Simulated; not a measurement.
The coordinates of a crystal:

```cif
data_structure
_symmetry_space_group_name_H-M 'P 21/c'
_symmetry_Int_Tables_number 14
_cell_length_a 5.0961
_cell_length_b 5.1766
_cell_length_c 5.2716
_cell_angle_alpha 90.000
_cell_angle_beta 99.624
_cell_angle_gamma 90.000
_cell_volume 137.11
loop_
_atom_site_label
_atom_site_type_symbol
_atom_site_symmetry_multiplicity
_atom_site_Wyckoff_symbol
_atom_site_fract_x
_atom_site_fract_y
_atom_site_fract_z
_atom_site_occupancy
Hf1 Hf 4 e 0.27713 0.04298 0.20817 1
O1 O 4 e 0.44718 0.75815 0.47994 1
O2 O 4 e 0.07108 0.33705 0.34114 1
```

**Describe what this structure looks like.**

It has the composition HfO₂. Space group: P2_1/c (No. 14). Lattice: primitive monoclinic. There are 12 atoms in the cell: 4 Hf, 8 O. The coordination shell of Hf holds seven O at 2.04 to 2.23 Å. O takes two kinds of site: 4e with four Hf at 2.14 to 2.23 Å; 4e with three Hf at 2.04 to 2.13 Å. Some metal-metal contacts may not be counted. The bonds build a three-dimensional framework.

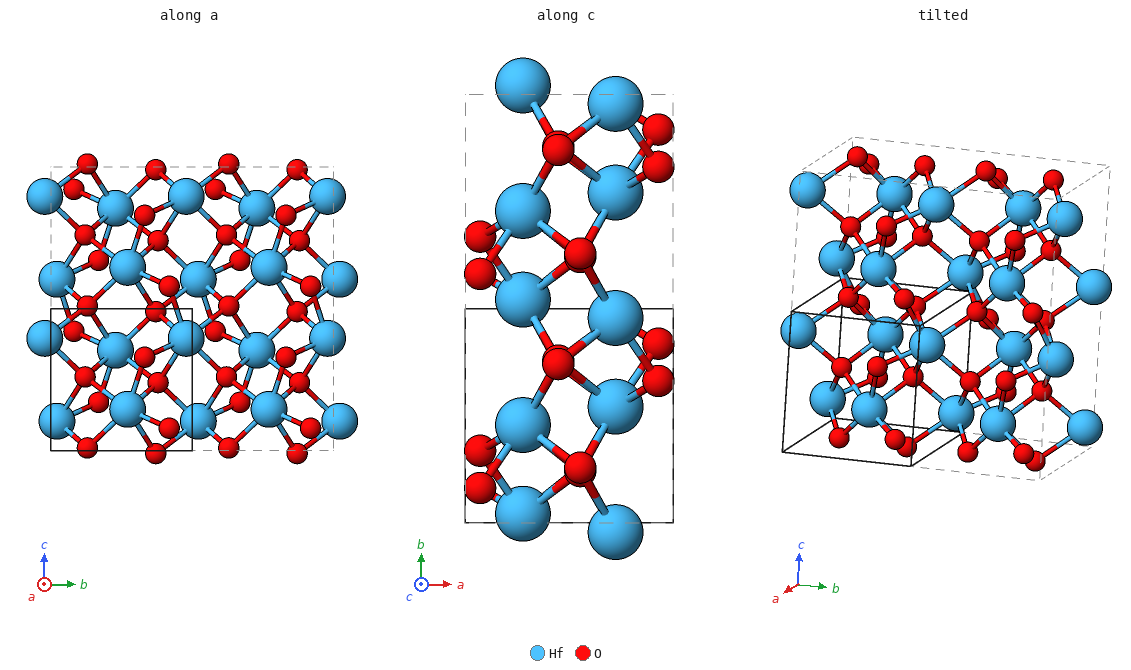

Drawn in the ball-and-stick manner and seen along the a axis, along the c axis and slightly off an axis. A block of 1×2×2 cells is shown, with one conventional unit cell in solid outline. Colours: hafnium blue, oxygen red.

The cell started as a structure as deposited in the Crystallography Open Database. Earlier steps of the study may have refined or changed the cell and positions. A calculation with the program used it as input.

Timing: the PBEsol phonon run behind this needed 7.1 min on 4 threads of Arm Neoverse V1, with a peak memory of 3.8 GiB. Launch command: `dft run input.yaml --threads 4 --pin off --max-ram 7372MiB --backend cpu --events-out ev --progress --plain --runs-dir out`. The host was shared, so the time is rough. The program was a development build.
